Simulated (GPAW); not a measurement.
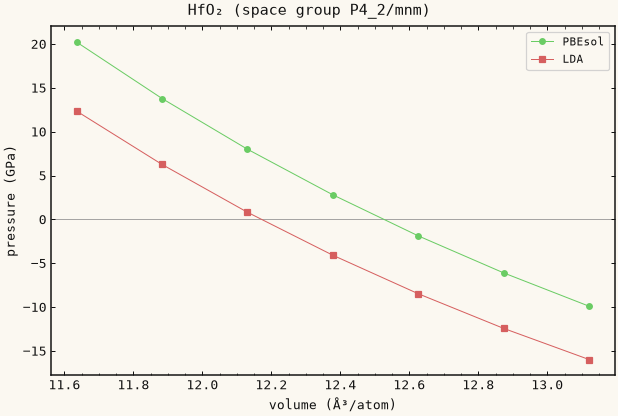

The picture above shows the pressure against volume, with one curve for each functional, for HfO₂ (space group P4_2/mnm).

Method: PAW DFT in plane waves, on a grid or in atomic orbitals, no spin polarisation; energies at scaled volumes of the given cell, shape and fractions fixed, counted from the fit's minimum, third-order Birch-Murnaghan fit (GPAW 26.7.0). All runs: no spin polarisation.

| setting | value |
| --- | --- |
| k mesh | 4×4×6 |
| occupations | Fermi–Dirac |
| smearing width | 0.05 eV |
| wave cutoff | 800 eV |

Settings that differ: PBEsol: potentials PAW-data-sets-made-by gpaw-setup-for-the-functional; LDA: potentials GPAW-PAW-data-sets-(gpaw-data-1.2.1).

Order the curves by fitted equilibrium volume, smallest first.

LDA 12.177, PBEsol 12.530 Å³/atom.

Order the curves by fitted bulk modulus, smallest first.

PBEsol 234.6, LDA 248.9 GPa.

Keep in mind: the atomic fractions, and in a volume scan the shape, are frozen while scaling, which makes layered, chain and framework solids too stiff.

Wall time of the runs with 6 atoms in the input: PBEsol equation of state, 9 min; LDA equation of state, 9.7 min. They ran on one thread of AMD EPYC 7R43 (Zen 3). This isn't a like-for-like benchmark. The hosts were shared with other jobs.
